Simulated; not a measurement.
A series of calculations on Br

**1. Relaxation**

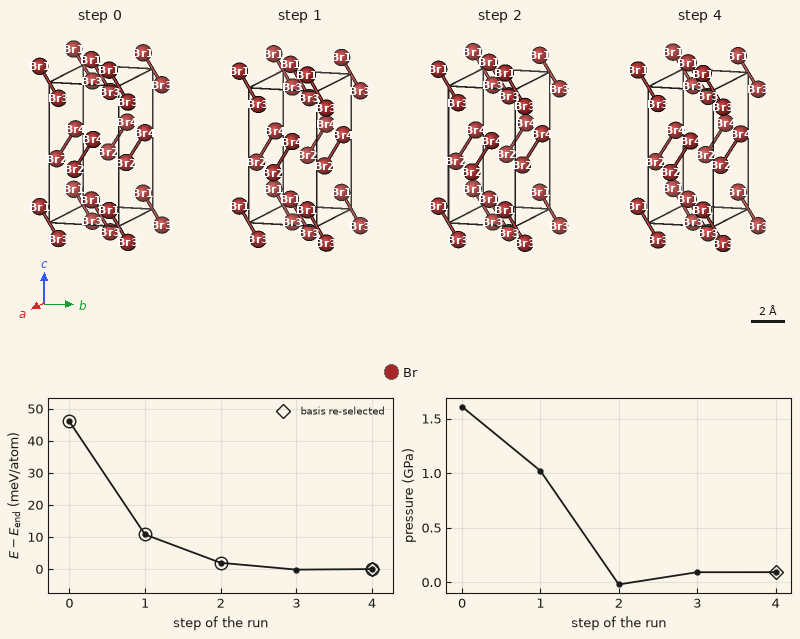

Frames of a relaxation of solid Br (set up in Cmce) (coarse preliminary run), marked on the history of the run. A ball-and-stick model of the conventional cell (2 times the calculation's cell), seen slightly off an axis. Lengths and directions refer to the drawn axes.

Computed with DFT PBE+D3(BJ), scalar-relativistic, plane waves, PAW. (plane-wave cutoff 420 eV; k-point mesh 6 × 6 × 4; occupations gaussian; smearing width 0.1 eV; no spin polarisation; cell and atoms relaxed; force threshold 0.05 eV/Å; at most 80 steps)

What happens along the run?

The largest moves relative to the cell, 0.11 Å, are those of Br1, Br2, Br3 and Br4. Br4 goes along [0 2 1]. Cell: a 6.670 → 6.880 Å (+3.2 %), b 4.480 → 4.202 Å (−6.2 %), c 8.720 → 8.477 Å (−2.8 %). Volume −5.9 %. Some distances before and after: Br1–Br3 2.268 → 2.398 Å. The space group stays Cmce (No. 64). The energy falls by 46.0 meV per atom in 3 accepted moves (4 points after the start). The largest force component goes from 1.1 to 0.018 eV/Å. Pressure: 1.61 GPa at the start and 0.09 GPa at the end. At 1 point the geometry stayed and the basis and grid were re-selected for the new cell (energy shift of 0.2 meV per atom at most each time). Energy changes below include the shifts from bases selected anew. From step 0 to 1: Br atoms move most (0.08 Å), volume −5.3 %, energy −35.3 meV per atom. From step 1 to 2: Br atoms move most (0.04 Å), volume +0.6 %, energy −8.8 meV per atom. From step 2 to 4: Br atoms move most (0.02 Å), volume −1.3 %, energy −2.0 meV per atom.

| step | E − E(0), meV/atom | largest force component, eV/Å | pressure, GPa | volume, Å³/atom | note |
| --- | --- | --- | --- | --- | --- |
| 0 | 0.00 | 1.0549 | 1.61 | 32.571 |  |
| 1 | -35.25 | 0.2839 | 1.02 | 30.834 |  |
| 2 | -44.08 | 0.0668 | -0.02 | 31.021 |  |
| 3 | -46.21 | 0.0182 | 0.09 | 30.633 |  |
| 4 | -46.04 | 0.0181 | 0.09 | 30.633 | same geometry, new basis |

**2. Relaxation**

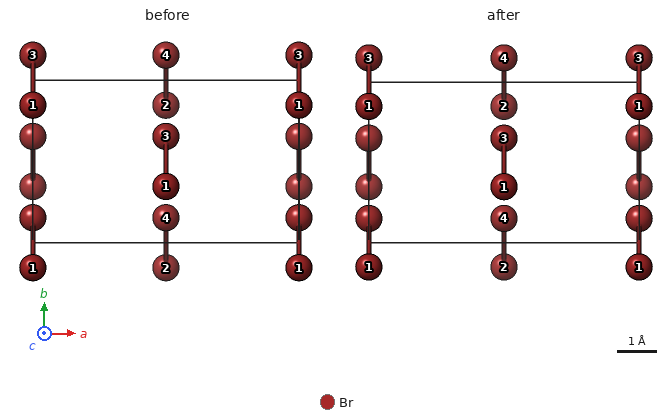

The structure of a crystal of Br (set up in Cmce) before (left) and after (right) a relaxation, at one scale.

The picture is a ball-and-stick view of the conventional cell (2 times the calculation's cell), seen along the c axis. Lengths and directions refer to the drawn axes.

Method: DFT PBE+D3(BJ), scalar-relativistic, plane waves, PAW. Settings: plane-wave cutoff 420 eV; k-point mesh 8 × 8 × 4; occupations gaussian; smearing width 0.02 eV; no spin polarisation; cell and atoms relaxed; force threshold 0.005 eV/Å; at most 80 steps.

Describe what moved and what it gained.

Answer. The energy falls by 2.5 meV per cell of the calculation in 5 accepted moves (6 points after the start). The largest force component goes from 0.016 to 0.0039 eV/Å. Pressure: 0.09 GPa at the start and 0.01 GPa at the end. The SCF was repeated once at an unchanged geometry on a basis and grid sized afresh for the cell, which shifted the energy by 0.1 meV per cell of the calculation at most. The largest moves relative to the cell, 0.012 Å, are those of Br1, Br2, Br3 and Br4. Br4 goes along −b. Cell: a 6.880 → 6.988 Å (+1.6 %), b 4.202 → 4.151 Å (−1.2 %), c 8.477 → 8.573 Å (+1.1 %). Volume +1.5 %. The space group stays Cmce (No. 64). Cost: 27 s on 1 thread of Intel(R) Xeon(R) 6975P-C (Granite Rapids), with other jobs on the host, peak memory 0.49 GiB.

**3. A change**

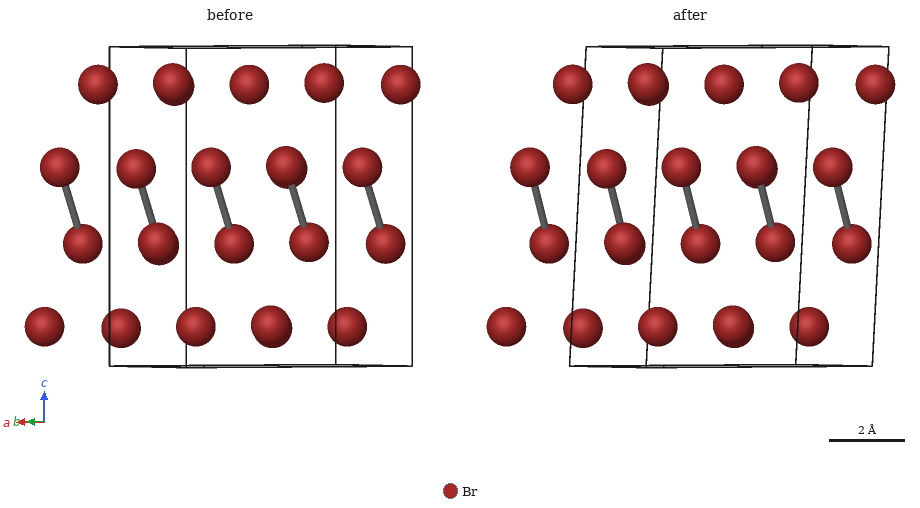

Left: solid Br (set up in Cmce). Right: the same structure after one change, at the same scale. The picture is a ball-and-stick view of the cell of the calculation, repeated 1 × 2 × 1 with one cell outlined, seen from a free direction.

All numbers below come from DFT PBE+D3(BJ), scalar-relativistic, plane waves, PAW. (plane-wave cutoff 420 eV; k-point mesh 4 × 8 × 4; occupations gaussian; smearing width 0.02 eV; no spin polarisation)

Question: What distinguishes the right structure from the left one?

Answer: Shear of c along a, −6.0 %, is applied. The cell is then held and the atoms relaxed.

Question: What does the change do?

Answer: The energy changes by less than 1 meV per atom. The drawn cell changes at constant volume: a unchanged at 6.988 Å, b unchanged at 4.151 Å, c 8.573 → 8.588 Å (+0.2 %), β 90.0° → 93.4°. The atoms keep their places relative to the cell (all moves are under 0.005 Å). The space group (tolerance 0.01 Å) goes from Cmce (No. 64) to C2/c (No. 15).

**4. Series**

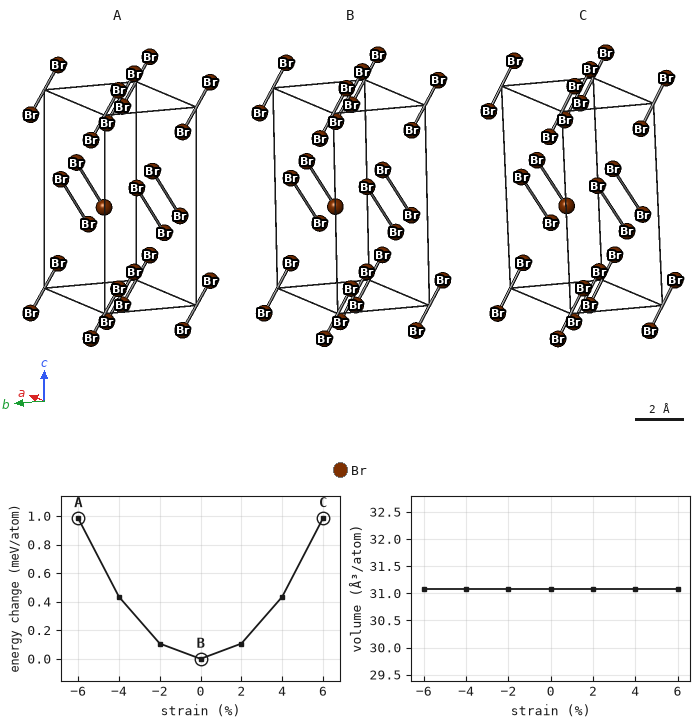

Members of a series of calculations on crystalline Br (set up in Cmce), marked on the first curve. Style: ball-and-stick. Shown: the cell of the calculation, from a free direction.

All numbers below come from an electronic-structure code, DFT PBE+D3(BJ), scalar-relativistic, plane waves, PAW. Settings: plane-wave cutoff 420 eV; k-point mesh 4 × 8 × 4; occupations gaussian; smearing width 0.02 eV; no spin polarisation.

### Which kind of strain is it, and how does the structure respond?

Shear of c along a, cell held, atoms relaxed. A (strain −6.0 %): energy change 1.0 meV/atom, volume 31.09 Å³ per atom. B (strain 0.0 %): energy change 0.0 meV/atom, volume 31.09 Å³ per atom. C (strain 6.0 %): energy change 1.0 meV/atom, volume 31.09 Å³ per atom. The rest compares A with C. The drawn cell changes at constant volume: a unchanged at 6.988 Å, b unchanged at 4.151 Å, c unchanged at 8.588 Å, β 93.4° → 86.6°. 
